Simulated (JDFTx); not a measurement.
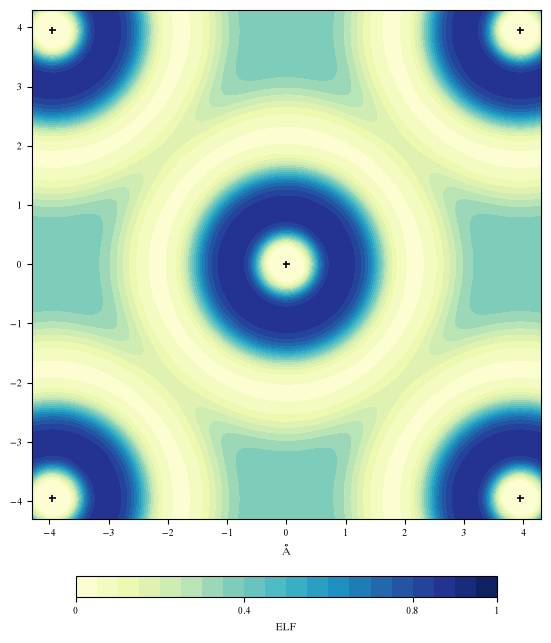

The electron localisation function on a plane through atoms (crosses mark nuclei in the plane).

The calculation used Kohn-Sham DFT of a periodic cell, PBE, PseudoDojo-SR-PBE-0.5-standard (JDFTx).

Candidates:
A. SnSe, a = 5.98 Å, b = 5.98 Å, c = 5.98 Å, α = 90.00°, β = 90.00°, γ = 90.00°. Space group Fm-3m; computed pressure about 2 GPa in this cell.
B. Cs, a = 7.90 Å, b = 7.90 Å, c = 7.90 Å, α = 90.00°, β = 90.00°, γ = 90.00°. Space group Fm-3m; a cell that goes back to a database of computed crystals (as listed there, or changed since), not necessarily the ambient phase.
C. Al, a = 2.81 Å, b = 2.83 Å, c = 2.85 Å, α = 60.85°, β = 62.00°, γ = 62.36°. Space group P-1; changed on purpose from its base cell (cell strained at random at fixed volume).

Which candidate gave the map?

Candidate B: Cs on the (100) plane of the conventional cell, which holds Cs. Cs–Cs (5.58 Å): the ELF is about 0.15 at the midpoint; no shared electron pair shows on this line.

Wall-clock times: PBE equation of state (2 runs), 34 s to 1.7 min each; PBE single point, 71 s. They ran on one thread of various Arm Neoverse and Intel Xeon processors. Launch command of the longest: `jdftx -c 1 -i SnSe.in -o SnSe.out`. Each time covers all that its run computed. The hosts were shared with other jobs, which can slow a run.
